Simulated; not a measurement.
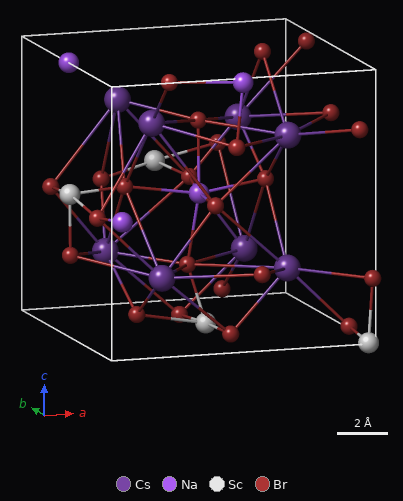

Starting frame of a dynamics run of a 40-atom cell of Cs₂NaScBr₆. It starts from the last geometry of an earlier run, with fresh velocities. A ball-and-stick model of the simulation cell, seen slightly off an axis. Bonds to atoms that aren't drawn are left out.

Method: DFT PBE, scalar-relativistic, plane waves, PAW.

The input:
```yaml
crystal:
  lattice:
    - [11.387762, 0.0, 0.0]
    - [0.0, 11.387762, 0.0]
    - [0.0, 0.0, 11.387762]
  atoms:
    - { symbol: Cs, position: [0.72710159, 0.73686503, 0.70324783] }
    - { symbol: Cs, position: [0.27306316, 0.24895826, 0.23291195] }
    - { symbol: Na, position: [0.49681533, 0.49464392, 0.48355358] }
    - { symbol: Sc, position: [-0.02420932, 0.01551365, -0.00357066] }
    - { symbol: Br, position: [0.22053772, 0.51115498, 0.52317955] }
    - { symbol: Br, position: [0.47126504, 0.54720702, 0.21610463] }
    - { symbol: Br, position: [0.75115742, 0.50280516, 0.51943336] }
    - { symbol: Br, position: [0.47215051, 0.23795595, 0.48724698] }
    - { symbol: Br, position: [0.54777606, 0.75085541, 0.4941466] }
    - { symbol: Br, position: [0.50302983, 0.52211394, 0.74530666] }
    - { symbol: Cs, position: [0.24423153, 0.27913283, 0.79507409] }
    - { symbol: Cs, position: [0.75362924, 0.74636161, 0.21954687] }
    - { symbol: Na, position: [0.04846402, 0.03024747, 0.49239383] }
    - { symbol: Sc, position: [0.53030807, 0.51866193, 0.00358858] }
    - { symbol: Br, position: [0.73637261, -0.0108764, 0.56182877] }
    - { symbol: Br, position: [-0.01516832, -0.00332019, 0.2345631] }
    - { symbol: Br, position: [0.2727226, -0.07575278, 0.4703363] }
    - { symbol: Br, position: [0.00992204, 0.71289639, 0.49832948] }
    - { symbol: Br, position: [0.02953374, 0.25237185, 0.46682287] }
    - { symbol: Br, position: [-0.05382299, 0.0273848, 0.77416003] }
    - { symbol: Cs, position: [0.22425969, 0.73520058, 0.24442208] }
    - { symbol: Cs, position: [0.75456302, 0.26301145, 0.72264823] }
    - { symbol: Na, position: [0.0076386, 0.50594844, -0.01071785] }
    - { symbol: Sc, position: [0.4962512, -0.01329696, 0.5117788] }
    - { symbol: Br, position: [0.74986731, 0.53274513, -0.0216173] }
    - { symbol: Br, position: [-0.01229017, 0.47027868, 0.75162721] }
    - { symbol: Br, position: [0.25370012, 0.47284604, 0.06019652] }
    - { symbol: Br, position: [-0.02350163, 0.23611227, 0.0157745] }
    - { symbol: Br, position: [-0.00996384, 0.74897089, -0.03870292] }
    - { symbol: Br, position: [0.01686025, 0.51477085, 0.28342401] }
    - { symbol: Cs, position: [0.75415793, 0.26812883, 0.23659988] }
    - { symbol: Cs, position: [0.26735416, 0.72638713, 0.79753352] }
    - { symbol: Na, position: [0.4961158, 0.0028143, -0.0208814] }
    - { symbol: Sc, position: [0.00623806, 0.48957225, 0.51133518] }
    - { symbol: Br, position: [0.22560706, 0.02764827, -0.00803063] }
    - { symbol: Br, position: [0.47744253, 0.01786749, 0.74031471] }
    - { symbol: Br, position: [0.74708487, -0.02555268, 0.03016682] }
    - { symbol: Br, position: [0.50215015, 0.72739573, -0.00234129] }
    - { symbol: Br, position: [0.54499132, 0.28371589, 0.00591142] }
    - { symbol: Br, position: [0.56636338, -0.00388676, 0.27468102] }
basis:
  ecutwfc: 420.0
kpoints:
  mp_grid: { grid: [1, 1, 1] }
hamiltonian:
  xc: pbe
scf:
  occupations: { method: fermi_dirac, width: 0.05 }
  lower_state_search: "off"
md:
  timestep: 2
  n_steps: 400
  ensemble: nve
  temperature: 1170.0
  initial_velocities: maxwell_boltzmann
  seed: 225229
```

Run as
```bash
dft run input.yaml --threads 4 --pin off --max-ram 10240MiB --backend cpu --events-out ev --progress --plain --runs-dir out
```

Q: Predict how the run goes.

A: Over the second half the temperature averages 1041 K (spread ±55 K). The potential energy in the second half lies on average 16.2 meV per atom above the first frame. In the second half of the run the atoms are, in the root-mean-square, this far from where they began (common drift taken out): Br 0.92 Å, Cs 0.75 Å, Na 0.68 Å, Sc 0.51 Å. Against the typical shortest distance between atoms in the first frame, about 2.7 Å these are large excursions, but over 800 fs one can't yet tell strong vibration from the start of diffusion.

Along the run (each row but the first and the last is the mean over the interval that it begins):

| time (fs) | potential energy (meV/atom) | T (K) |
| --- | --- | --- |
| 0.0 | 0.0 | 1170 |
| 100.0 | 20.0 | 1011 |
| 200.0 | 24.1 | 979 |
| 300.0 | 14.3 | 1056 |
| 400.0 | 14.7 | 1054 |
| 500.0 | 8.5 | 1103 |
| 600.0 | 19.8 | 1013 |
| 700.0 | 22.0 | 996 |
| 800.0 | 21.4 | 1000 |

The paths of the atoms:

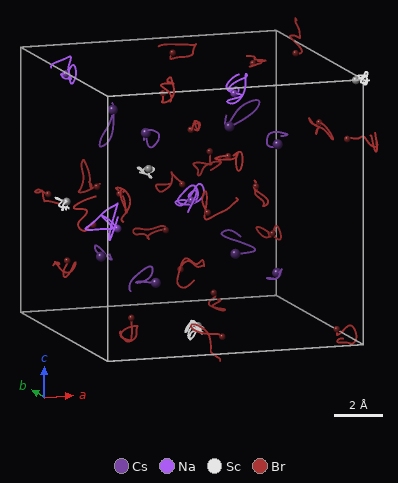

Cost: 16 min on 4 threads of Intel(R) Xeon(R) Platinum 8488C (Sapphire Rapids) (shared host), peak memory 1.5 GiB.
